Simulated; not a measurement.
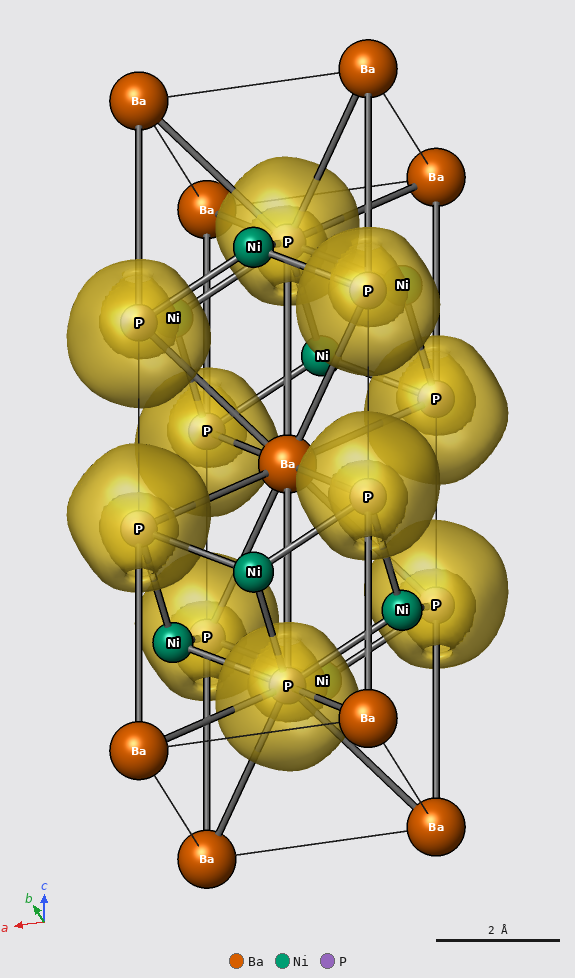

The picture shows: BaNi$_{2}$P$_{2}$. Isosurface of the electron localisation function at 0.65 (yellow), seen at an oblique angle. Only the valence region is drawn (cores and ρ < 0.01 e/Å³ removed). Sticks mark near contacts.

Space group I4/mmm; a structure from a database of computed crystals, not necessarily the ambient phase; changed on purpose from its base cell (volume × 1.03, shape and atoms relaxed); computed pressure about −2 GPa in this cell; computed without spin polarisation.

These are results of an electronic-structure code, DFT PBEsol, scalar-relativistic, plane waves, PAW, not measurements.

Core electrons are frozen (PAW), and the valence fields are smoothed inside the atomic spheres.

What do the ELF domains correspond to?

Answer. At this value the surface marks out four regions wrapped around P (the valence shell of each), counted in one cell of 10 atoms. Regions shared between cells count once. Profiles from the grid: Ni–P (2.23 Å): the ELF peaks at about 0.80 in the valence shell of P, 0.8 Å from its nucleus, and is about 0.50 at the midpoint. Ba–P (3.35 Å): the ELF peaks at about 0.80 in the valence shell of P, 0.9 Å from its nucleus, and drops to about 0.10 between the two atoms (no localised pair shows between them).

Metal or insulator at this level of theory?

Answer. It has no gap at the Fermi level in this calculation.

Cost: a run of the PBEsol fixed-volume relaxation behind this (5 atoms in its input) took 28 s (wall time) on 2 threads of AMD EPYC 9R45 (Zen 5), with a peak memory of 0.76 GiB. Command: `dft run input.yaml --threads 2 --pin off --max-ram 5120MiB --backend cpu --events-out ev --progress --plain --runs-dir out`. The host was shared, so the time is rough. The program was a development build.
